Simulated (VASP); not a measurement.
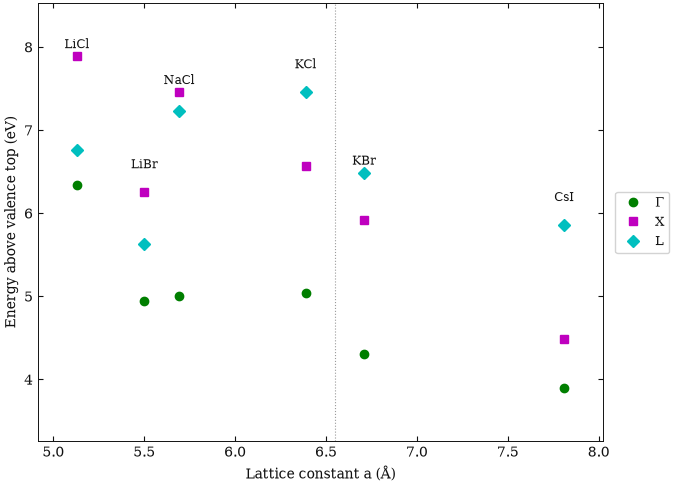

Lowest conduction level at each named k point, counted from the valence-band top at Γ, for seven rocksalt crystals against the lattice constant, each in its database cell. All by VASP with PBE, without spin-orbit coupling, no moments; potentials: VASP PAW PBE potentials, release 64 (Cl, Li_sv) (LiCl); VASP PAW PBE potentials, release 64 (Br, Li_sv) (LiBr); VASP PAW PBE potentials, release 64 (Na_pv, Cl) (NaCl); VASP PAW PBE potentials, release 64 (K_sv, Cl) (KCl); VASP PAW PBE potentials, release 64 (Rb_sv, Cl) (RbCl); VASP PAW PBE potentials, release 64 (K_sv, Br) (KBr); VASP PAW PBE potentials, release 64 (Cs_sv, I) (CsI).

| compound | a (Å) | k mesh | Γ (eV) | X (eV) | L (eV) |
| --- | --- | --- | --- | --- | --- |
| LiCl | 5.130 | 10×10×10 | 6.34 | 7.89 | 6.76 |
| LiBr | 5.501 | 8×8×8 | 4.95 | 6.26 | 5.62 |
| NaCl | 5.692 | 10×10×10 | 5.00 | 7.45 | 7.22 |
| KCl | 6.387 | 8×8×8 | 5.04 | 6.56 | 7.46 |
| KBr | 6.710 | 8×8×8 | 4.30 | 5.91 | 6.48 |
| CsI | 7.810 | 6×6×6 | 3.89 | 4.48 | 5.86 |

RbCl (a = 6.548 Å, dotted line) is left out. Estimate its value at Γ.

Answer. A straight line through the other values at Γ gives 4.67 eV. The run gives 5.05 eV at Γ, 6.20 eV at X and 7.80 eV at L, so the line misses by 0.38 eV: a straight line in the lattice constant doesn't capture this level.

With the valence top at Γ, which of these have their lowest conduction level there too?

Answer. LiCl, LiBr, NaCl, KCl, RbCl, KBr and CsI (direct among these points).

LDA, GGA and most meta-GGA functionals understate gaps. Spin-orbit coupling is left out, which matters for Cs, I and Br. NaCl, KCl and KBr: the cell was derived from a database entry in an earlier step, so it needn't be the measured one. The usual form of CsI is CsCl-type. The cells aren't all at rest for this functional, so they lie at different pressures.

Wall times with 2 atoms in the input: PBE single point (3 runs), 11 s to 15 min each; PBE band structure (4 runs), 56 s to 4.1 min each. They ran on one MPI rank of various AMD EPYC and Intel Xeon processors. Launch command: `mpirun -np 1 vasp_std > vasp.out`. This isn't a like-for-like benchmark. The hosts were shared with other jobs, which can slow a run.
